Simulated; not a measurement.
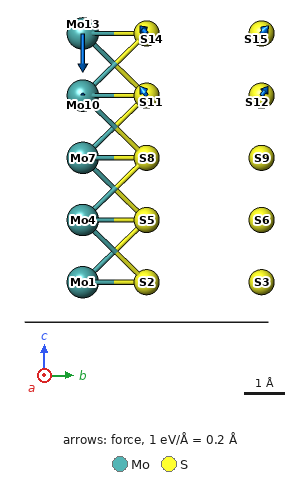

Starting geometry of a slab of composition MoS2 (cut from the R-3m phase) with the computed forces as blue arrows. Style: ball-and-stick. Shown: the cell of the calculation, outlined in the plane, without the vacuum (origin shifted), along the a axis.

Case: clean slab, lower half held. The slab is the (1 1 0) face of MoS2. 6 atoms are held fixed.

All numbers below come from DFT PBEsol, scalar-relativistic, plane waves, PAW. Settings: plane-wave cutoff 420 eV; k-point mesh 6 × 5 × 1; occupations gaussian; smearing width 0.1 eV; no spin polarisation; dipole correction; atoms relaxed in a fixed cell; force threshold 0.03 eV/Å; at most 70 steps.

**What follows when this structure is relaxed?**

It isn't relaxed: the largest force vector, on Mo13, is 4.98 eV/Å. The final displacements follow the starting forces only in part (cosine between the two patterns 0.54). After 13 accepted moves (14 points after the start) the energy has fallen by 1.961 eV per cell of the calculation. Largest force component left free by the constraints: 5 eV/Å at the start, 0.0057 eV/Å at the end. The line search rejected the trial step at point 10 of the run, counted from 0. The largest moves, 0.73 Å, are those of S14 and S15. S15 goes at 50° to the normal (+c side). By element the largest moves are S 0.73 Å, Mo 0.34 Å. The cell stays as it was. Among the contacts that change: S14–S15 3.674 → 2.838 Å, Mo7–Mo13 3.120 → 2.794 Å, Mo10–S14 2.410 → 2.634 Å, Mo13–S14 2.410 → 2.191 Å. Bond angles that change, for instance: S14–Mo13–S15 180.0° → 136.1°, S14–Mo10–S15 99.3° → 65.2°, S8–Mo10–S15 180.0° → 157.4°. The run took 4.2 min on 2 threads of AMD EPYC 9R45 96-Core Processor (Zen 5) (shared host), peak memory 1.6 GiB.
